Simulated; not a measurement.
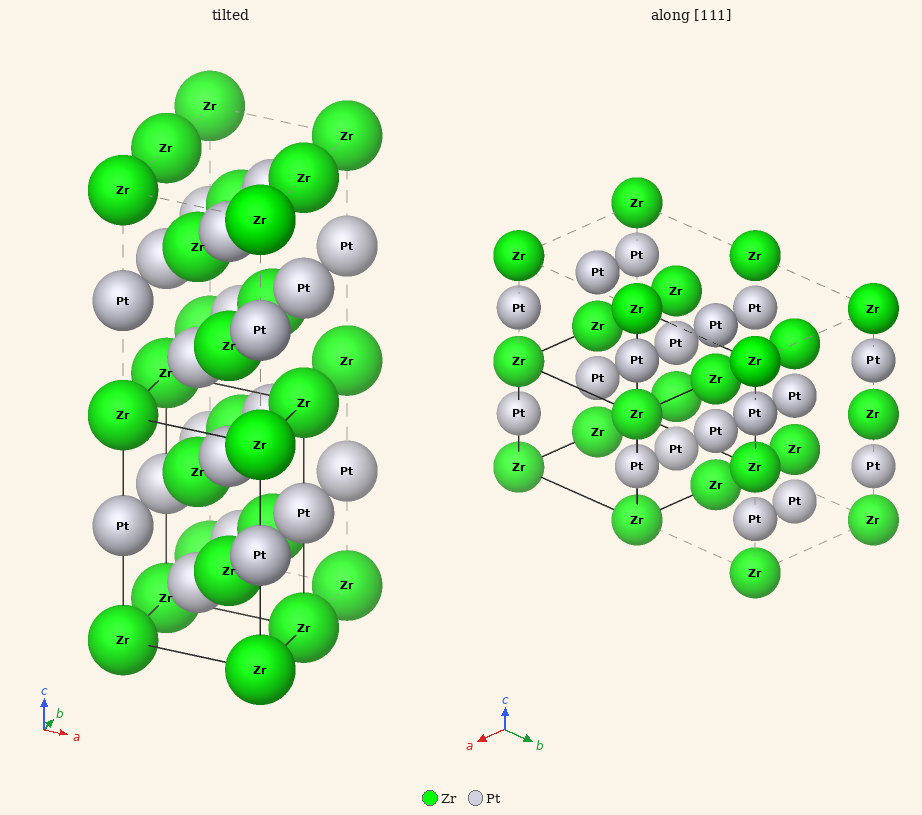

The figure gives a spheres-only picture of the atoms, viewed slightly off an axis and along [111]. One conventional unit cell is drawn solid; the view covers 1×2×2 cells. Cell: a = 4.681 Å, b = 4.681 Å, c = 5.733 Å, α = 90.00°, β = 90.00°, γ = 120.00°.

Its composition is ZrPt. The lattice is rhombohedral (trigonal R) and the space group R3m (No. 160). Cell content 3 Zr, 3 Pt; Z = 3. Zr bonds to eight Pt in a cubic arrangement at about 2.8 to 2.9 Å. The Pt atoms are each bonded to eight Zr in a cubic arrangement at about 2.8 to 2.9 Å. Some metal-metal contacts may not be counted.

The structure comes from a structure as deposited in the Crystallography Open Database. The cell was then strained or its atoms displaced on purpose. An electronic-structure calculation with the program was run on it.

At this level of theory the cell isn't at rest (compressed, at 8 GPa), so its distances can differ from those at equilibrium, the more so the softer the solid.

Time and hardware: the run behind this (2 atoms in its input) took 3 min (wall time) on one thread (processor not recorded). Command: `dft run input.yaml --threads 1 --pin off --max-ram 2048MiB --backend cpu --events-out ev --progress --plain --runs-dir out`. The program was a development build.
